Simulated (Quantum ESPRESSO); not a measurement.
## MoTe2: relaxation of cell and atoms (part 1 of 2)

MoTe2 (6 atoms in the cell), computed with Kohn-Sham DFT of a periodic cell, PBE with D3(BJ), PseudoDojo 0.4.1 SR PBE standard (Quantum ESPRESSO 7.5).

The structure derives from a Materials Project entry. The run did not end well.

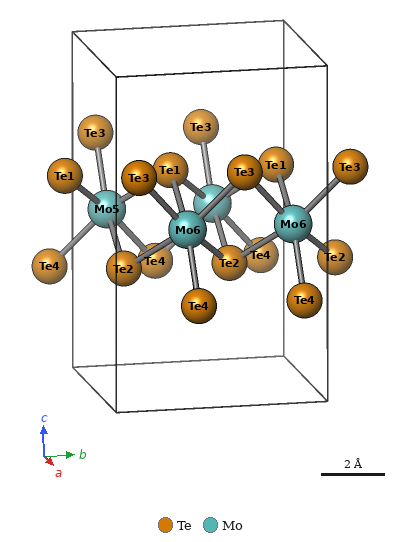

Figure 1. The structure (ball-and-stick view of the 1 × 2 repeat of the cell, with the vacuum cut short, seen slightly off an axis; bonded neighbours outside the cell are drawn too; atoms are numbered from 1 in the order of the input).

## Input
```
&CONTROL
  calculation = 'vc-relax'
  prefix = 'pwscf'
  outdir = './tmp'
  pseudo_dir = './pseudo'
  tprnfor = .true.
  tstress = .true.
  disk_io = 'low'
  nstep = 40
  forc_conv_thr = 0.0004
  etot_conv_thr = 1d-05
/
&SYSTEM
  ibrav = 0
  A = 6.36160902
  nat = 6
  ntyp = 2
  ecutwfc = 80
  nbnd = 60
  occupations = 'smearing'
  smearing = 'fd'
  degauss = 0.00367493
  vdw_corr = 'grimme-d3'
  dftd3_version = 4
/
&ELECTRONS
  conv_thr = 1.2d-09
  electron_maxstep = 120
  mixing_beta = 0.5
/
&IONS
  ion_dynamics = 'bfgs'
/
&CELL
  cell_dynamics = 'bfgs'
  press = 0
  press_conv_thr = 0.3
/
ATOMIC_SPECIES
Te   127.6000 Te.upf
Mo    95.9500 Mo.upf
CELL_PARAMETERS alat
   0.9999999993    0.0000000000    0.0000000000
   0.0000000000    0.5470947757    0.0000000000
  -0.0134779146    0.0000000000    5.6865944378
ATOMIC_POSITIONS alat
Te     0.4219635430    0.4103210818    3.0747619705
Te     0.5645585417    0.1367736939    2.6118324673
Te     0.9133470417    0.1367736939    3.1647451624
Te     0.0731750430    0.4103210818    2.5218492754
Mo     0.1746427641    0.1367736939    2.8288838060
Mo     0.8118793206    0.4103210818    2.8577106318
K_POINTS automatic
2 3 1 0 0 0
```

Run on 2 threads of Arm Neoverse V1, 24 GiB of memory available, shared host.

Run as:
```bash
OMP_NUM_THREADS=1 mpirun -n 2 pw.x -in pw.in > pw.out
```

## The program's output
```
This program is part of the open-source Quantum ESPRESSO suite
     for quantum simulation of materials; please cite
         "P. Giannozzi et al., J. Phys.:Condens. Matter 21 395502 (2009);
         "P. Giannozzi et al., J. Phys.:Condens. Matter 29 465901 (2017);
         "P. Giannozzi et al., J. Chem. Phys. 152 154105 (2020);
          URL
     in publications or presentations arising from this work. More details at

     Message from routine setup:
     using ibrav=0 with symmetry is DISCOURAGED, use correct ibrav instead

     Subspace diagonalization in iterative solution of the eigenvalue problem:
     a serial algorithm will be used

     --------------------
     sticks:   dense  smooth     PW     G-vecs:    dense   smooth      PW
     Min        1004    1004    276               261235   261235   37405
     Max        1005    1005    277               261238   261238   37410
     Sum        2009    2009    553               522473   522473   74815

     Using Slab Decomposition

     bravais-lattice index     =            0
     lattice parameter (alat)  =      12.0217  a.u.
     unit-cell volume          =    5405.2072 (a.u.)^3
     number of atoms/cell      =            6
     number of atomic types    =            2
     number of electrons       =        92.00
     number of Kohn-Sham states=           60
     kinetic-energy cutoff     =      80.0000  Ry
     charge density cutoff     =     320.0000  Ry
     scf convergence threshold =      1.2E-09
     mixing beta               =       0.5000
     number of iterations used =            8  plain     mixing
     energy convergence thresh.=      1.0E-05
     force convergence thresh. =      4.0E-04
     press convergence thresh. =      3.0E-01
     Exchange-correlation= PBE
                           (   1   4   3   4   0   0   0)
     nstep                     =           40

     celldm(1)=  12.021699  celldm(2)=   0.000000  celldm(3)=   0.000000
     celldm(4)=   0.000000  celldm(5)=   0.000000  celldm(6)=   0.000000

     crystal axes: (cart. coord. in units of alat)
               a(1) = (   1.000000   0.000000   0.000000 )
               a(2) = (   0.000000   0.547095   0.000000 )
               a(3) = (  -0.013478   0.000000   5.686594 )

     reciprocal axes: (cart. coord. in units 2 pi/alat)
               b(1) = (  1.000000 -0.000000  0.002370 )
               b(2) = (  0.000000  1.827837 -0.000000 )
               b(3) = (  0.000000  0.000000  0.175852 )

     PseudoPot. # 1 for Te read from file:
     Te.upf
     Pseudo is Norm-conserving + core correction, Zval = 16.0
     Generated using ONCVPSP code by D. R. Hamann
     Using radial grid of 1294 points,  6 beta functions with:
                l(1) =   0
                l(2) =   0
                l(3) =   1
                l(4) =   1
                l(5) =   2
                l(6) =   2

     PseudoPot. # 2 for Mo read from file:
     Mo.upf
     Pseudo is Norm-conserving + core correction, Zval = 14.0
     Generated using ONCVPSP code by D. R. Hamann
     Using radial grid of 1640 points,  6 beta functions with:
                l(1) =   0
                l(2) =   0
                l(3) =   1
                l(4) =   1
                l(5) =   2
                l(6) =   2

     atomic species   valence    mass     pseudopotential
     Te               16.00   127.60000     Te( 1.00)
     Mo               14.00    95.95000     Mo( 1.00)

      4 Sym. Ops., with inversion, found ( 2 have fractional translation)

   Cartesian axes

     site n.     atom                  positions (alat units)
         1        Te     tau(   1) = (   0.4219635   0.4103211   3.0747620  )
         2        Te     tau(   2) = (   0.5645585   0.1367737   2.6118325  )
         3        Te     tau(   3) = (   0.9133470   0.1367737   3.1647452  )
         4        Te     tau(   4) = (   0.0731750   0.4103211   2.5218493  )
         5        Mo     tau(   5) = (   0.1746428   0.1367737   2.8288838  )
         6        Mo     tau(   6) = (   0.8118793   0.4103211   2.8577106  )

     --------------------------------------------
     DFT-D3 Dispersion Correction (3-body terms):
     --------------------------------------------
       Reference C6 values for interpolation:

         atom   Coordination number   C6
         Mo         0.000          1691.79
         Mo         1.942          1004.01
         Mo        11.056           674.22
         Te         0.000           851.07
         Te         0.981           850.20
         Te         1.964           837.16

       Values used:

         atom   Coordination number  R0_AB[au]  C6      C8
         Te         4.593            3.676    837.16  84978.05
         Te         4.593            3.676    837.16  84978.05
         Te         4.219            3.676    837.16  84978.05
         Te         4.219            3.676    837.16  84978.05
         Mo         8.312            3.547    674.22  77634.20
         Mo         8.312            3.547    674.22  77634.20

         Molecular C6 ( Ry / a.u.^6 ) =     28103.30

     number of k points=     4  Fermi-Dirac smearing, width (Ry)=  0.0037
                       cart. coord. in units 2pi/alat
        k(    1) = (   0.0000000   0.0000000   0.0000000), wk =   0.3333333
        k(    2) = (   0.0000000   0.6092790   0.0000000), wk =   0.6666667
        k(    3) = (  -0.5000000   0.0000000  -0.0011851), wk =   0.3333333
        k(    4) = (  -0.5000000   0.6092790  -0.0011851), wk =   0.6666667

     Dense  grid:   522473 G-vectors     FFT dimensions: (  72,  40, 400)

     Initial potential from superposition of free atoms

     starting charge      91.9963, renormalised to      92.0000

     negative rho (up, down):  2.364E-04 0.000E+00
     Starting wfcs are   56 randomized atomic wfcs +    4 random wfcs

     Self-consistent Calculation

     iteration #  1     ecut=    80.00 Ry     beta= 0.50
     Davidson diagonalization with overlap
     ethr =  1.00E-02,  avg # of iterations =  8.2

     Threshold (ethr) on eigenvalues was too large:
     Diagonalizing with lowered threshold

     Davidson diagonalization with overlap
     ethr =  3.10E-04,  avg # of iterations =  6.5

     negative rho (up, down):  1.095E-04 0.000E+00

     total energy              =   -1120.19965744 Ry
     estimated scf accuracy    <       0.30115873 Ry

     iteration #  2     ecut=    80.00 Ry     beta= 0.50
     Davidson diagonalization with overlap
     ethr =  3.27E-04,  avg # of iterations =  6.8

     negative rho (up, down):  7.931E-05 0.000E+00

     total energy              =   -1120.17404891 Ry
     estimated scf accuracy    <       0.32490501 Ry

     iteration #  3     ecut=    80.00 Ry     beta= 0.50
     Davidson diagonalization with overlap
     ethr =  3.27E-04,  avg # of iterations =  6.2

     negative rho (up, down):  4.447E-05 0.000E+00

     total energy              =   -1120.22674586 Ry
     estimated scf accuracy    <       0.40494723 Ry

     iteration #  4     ecut=    80.00 Ry     beta= 0.50
     Davidson diagonalization with overlap
     ethr =  3.27E-04,  avg # of iterations =  2.0

     negative rho (up, down):  1.299E-05 0.000E+00

     total energy              =   -1120.26297451 Ry
     estimated scf accuracy    <       0.00402924 Ry

     iteration #  5     ecut=    80.00 Ry     beta= 0.50
     Davidson diagonalization with overlap
     c_bands:  1 eigenvalues not converged
     ethr =  4.38E-06,  avg # of iterations = 10.5

     negative rho (up, down):  5.301E-06 0.000E+00

     total energy              =   -1120.26383496 Ry
     estimated scf accuracy    <       0.00150301 Ry

     iteration #  6     ecut=    80.00 Ry     beta= 0.50
     Davidson diagonalization with overlap
     ethr =  1.63E-06,  avg # of iterations =  2.0

     negative rho (up, down):  1.313E-06 0.000E+00

     total energy              =   -1120.26403372 Ry
     estimated scf accuracy    <       0.00014075 Ry

     iteration #  7     ecut=    80.00 Ry     beta= 0.50
     Davidson diagonalization with overlap
     ethr =  1.53E-07,  avg # of iterations =  2.2

     negative rho (up, down):  1.476E-07 0.000E+00

     total energy              =   -1120.26405691 Ry
     estimated scf accuracy    <       0.00003655 Ry

     iteration #  8     ecut=    80.00 Ry     beta= 0.50
     Davidson diagonalization with overlap
     ethr =  3.97E-08,  avg # of iterations =  1.2

     negative rho (up, down):  1.128E-08 0.000E+00

     total energy              =   -1120.26405951 Ry
     estimated scf accuracy    <       0.00000109 Ry

     iteration #  9     ecut=    80.00 Ry     beta= 0.50
     Davidson diagonalization with overlap
     ethr =  1.18E-09,  avg # of iterations =  3.2

     total energy              =   -1120.26405978 Ry
     estimated scf accuracy    <       0.00000032 Ry

     iteration # 10     ecut=    80.00 Ry     beta= 0.50
     Davidson diagonalization with overlap
     ethr =  3.49E-10,  avg # of iterations =  1.2

     total energy              =   -1120.26405980 Ry
     estimated scf accuracy    <       0.00000002 Ry

[... 121 further cycles ...]
     iteration #  7     ecut=    80.00 Ry     beta= 0.50
     Davidson diagonalization with overlap
     ethr =  6.35E-13,  avg # of iterations =  2.5

     End of self-consistent calculation

          k = 0.0000 0.0000 0.0000 ( 65449 PWs)   bands (ev):

   -62.0204 -61.9668 -38.2185 -38.2141 -38.1833 -38.1829 -38.1633 -38.1591
   -38.1205 -38.1071 -38.1055 -38.1029 -38.0148 -38.0124 -37.9917 -37.9900
   -37.9314 -37.9218 -37.8838 -37.8754 -37.8684 -37.8627 -36.2959 -36.2297
   -36.0881 -36.0533 -35.9565 -35.8551 -14.1721 -13.2578 -12.4594 -12.2378
    -6.9191  -6.2016  -5.9604  -5.0751  -4.1069  -3.2869  -3.0655  -3.0179
    -2.9089  -2.6256  -2.2776  -1.5303  -1.2843  -0.6947  -0.3599   0.2855
     0.5255   0.9810   1.5275   2.0016   2.6053   2.6508   2.7115   2.9878
     3.4309   3.6543   3.7925   3.9122

          k = 0.0000 0.6374 0.0000 ( 65219 PWs)   bands (ev):

   -61.9995 -61.9727 -38.1992 -38.1968 -38.1845 -38.1843 -38.1728 -38.1706
   -38.1164 -38.1100 -38.1044 -38.1030 -38.0036 -38.0026 -37.9860 -37.9849
   -37.9376 -37.9331 -37.8815 -37.8768 -37.8641 -37.8609 -36.2671 -36.2324
   -36.1678 -36.1085 -35.9700 -35.8777 -12.8723 -12.3950 -11.8351 -11.4667
    -5.9591  -5.9299  -5.8263  -4.8883  -4.8807  -4.5101  -4.3314  -4.2482
    -3.8826  -3.0098  -2.8875  -2.7761  -2.2292  -1.7462  -0.4397  -0.0541
     0.1884   0.7781   1.1291   1.1296   2.0959   2.2540   3.8839   4.0071
     4.4582   4.8262   4.9223   5.1451

          k =-0.4956 0.0000 0.0004 ( 65326 PWs)   bands (ev):

   -62.0203 -61.9670 -38.2184 -38.2140 -38.1830 -38.1829 -38.1632 -38.1591
   -38.1205 -38.1071 -38.1056 -38.1030 -38.0149 -38.0125 -37.9920 -37.9900
   -37.9314 -37.9218 -37.8852 -37.8758 -37.8685 -37.8623 -36.2768 -36.2293
   -36.0866 -36.0545 -35.9581 -35.8722 -13.5441 -13.4337 -13.0059 -12.4930
    -6.0756  -5.7565  -5.7258  -4.6343  -4.2534  -3.5889  -3.4688  -2.9310
    -2.7264  -2.6654  -2.6285  -2.1205  -1.4974  -1.2658  -1.2567   0.2894
     0.5347   0.7457   1.7103   1.9735   2.4367   2.8441   3.2994   3.6267
     3.6508   3.9807   4.3393   4.3466

          k =-0.4956 0.6374 0.0004 ( 65322 PWs)   bands (ev):
```

Cost: the PBE+D3(BJ) cell relaxation behind this (6 atoms in its input) was stopped at its time limit after 40 min of wall time on 2 MPI ranks of Arm Neoverse V1. The machine was shared with other jobs.
